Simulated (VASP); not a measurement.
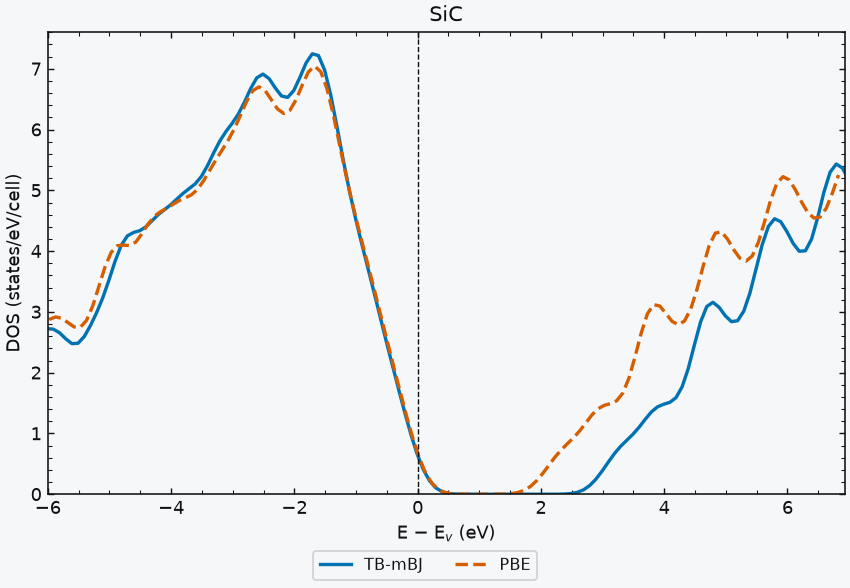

Total densities of states of SiC, space group P6_3mc, 12 atoms in the cell (a = 3.080 Å, c = 15.112 Å (hexagonal axes)), by two methods on the same cell. The DOS curves are built from the levels of the k mesh with Gaussians 0.55 eV wide, which also blur the band edges; ripples of that width can come from the mesh. Each is counted from its own valence-band top.

### What changes from one method to the other?

TB-mBJ gives a gap of 2.96 eV and PBE gives a gap of 2.02 eV.

Settings. TB-mBJ: VASP PAW PBE potentials, release 64 (Si, C), no spin polarisation, no spin-orbit coupling, 12×12×2 k mesh, 520 eV cutoff, Gaussian smearing of 0.03 eV (VASP 6.6.1). PBE: VASP PAW PBE potentials, release 64 (Si, C), no spin polarisation, no spin-orbit coupling, 12×12×2 k mesh, 520 eV cutoff, Gaussian smearing of 0.03 eV (VASP 6.6.1).

Gaps are the smallest over all k points computed. The cell was derived from a database entry in an earlier step, so it needn't be the measured one. TB-mBJ: the PAW data sets were made with another functional. TB-mBJ: this is a model potential built to give gaps, with no total energy. LDA, GGA and most meta-GGA functionals understate gaps.

Wall time of the runs with 12 atoms in the input: PBE band structure, 5.4 min; TB-mBJ band structure, 8.2 min. They ran on 4 MPI ranks of Intel Xeon Platinum 8375C (Ice Lake). Launch command: `mpirun -np 4 vasp_std > vasp.out`. This isn't a like-for-like benchmark. The hosts were shared with other jobs, which can slow a run.
